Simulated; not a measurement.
```xyz
8
Lattice="6.3728 0.0000 0.0000 0.0000 4.5592 0.0000 0.0000 0.0000 8.3180" Properties=species:S:1:pos:R:3 pbc="T T T"
Cl    0.0000    2.8723    3.3272
Cl    3.1864    0.5927    3.3272
Cl    0.0000    3.9665    7.4862
Cl    3.1864    1.6869    7.4862
Cl    0.0000    1.6869    4.9908
Cl    3.1864    3.9665    4.9908
Cl    0.0000    0.5927    0.8318
Cl    3.1864    2.8723    0.8318
```

Space group Cmce; not relaxed (largest force 0.6 eV/Å).

The calculation used an electronic-structure code, Kohn-Sham DFT of a periodic cell, r2SCAN, built-in PAW.

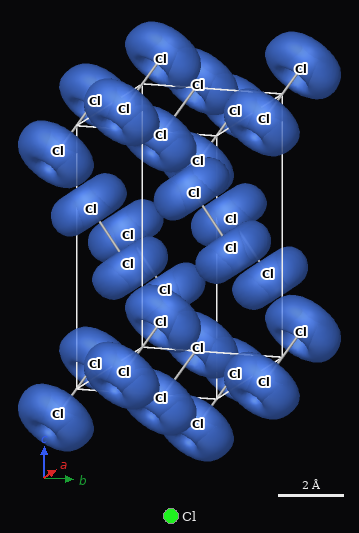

Cl. Isosurface of the ELF at 0.8 (blue), seen at an oblique angle. Only the valence region is drawn (cores and ρ < 0.01 e/Å³ removed). Sticks mark near contacts.

In a PAW calculation such maps are meaningful between the atoms, not at the nuclei.

What do the ELF domains correspond to?

Answer. The ELF exceeds this value in eight regions wrapped around Cl (the valence shell of each), counted in one cell of 8 atoms. Regions shared between cells count once. Profiles from the grid: Cl–Cl (2.04 Å): the ELF peaks at about 0.75 between the atoms.

Does the calculation make it a metal, or give it a gap?

Answer. It is gapped, with a Kohn–Sham gap of 2.7 eV at the computed k-points, an upper bound to the gap of this method.

A run of the r2SCAN single point behind this (4 atoms in its input) took 9.3 s of wall time on one thread of Intel Xeon at 2.3 GHz, with a peak memory of 0.66 GiB. Command: `dft run input.yaml --threads 1 --pin off --max-ram 3584MiB --backend cpu --events-out ev --progress --plain --runs-dir out`. The host was shared, and the program was a development build.
